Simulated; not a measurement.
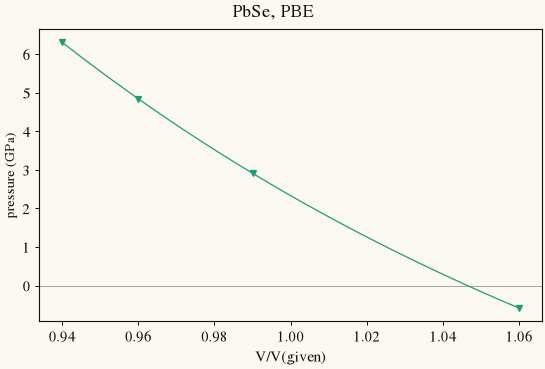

The figure shows the pressure against V/V(given) for PbSe, space group Fm-3m (No. 225).

Cell as given: a = 4.330 Å, b = 4.330 Å, c = 4.330 Å, α = 60.00°, β = 60.00°, γ = 60.00°; 2 atoms.

How it was computed, with an electronic-structure code: periodic Kohn-Sham DFT of a crystal at fixed atoms, scaled to the stated factor times the given cell; pressure positive in compression. Level: PBE, no spin-orbit coupling.

```
       setting             value
        method  all-electron PAW
    relativity            scalar
        k mesh             9×9×9
   occupations       Fermi–Dirac
smearing width           0.01 eV
       nucleus          Gaussian
```

V(given) is 28.71 Å³/atom.

Give the values behind the plot as a table.

```
V/V(given)  pressure (GPa)
      0.94           6.311
      0.96           4.845
      0.99           2.912
      1.06          -0.587
```

Keep in mind: no spin-orbit coupling on heavy atoms.

Time and hardware: 4 timed runs behind this (inputs of 2 atoms) took 2.7 to 2.9 s of wall time each, on one thread of Intel Xeon 6975P-C (Granite Rapids). The hosts were shared, and the program was a development build.
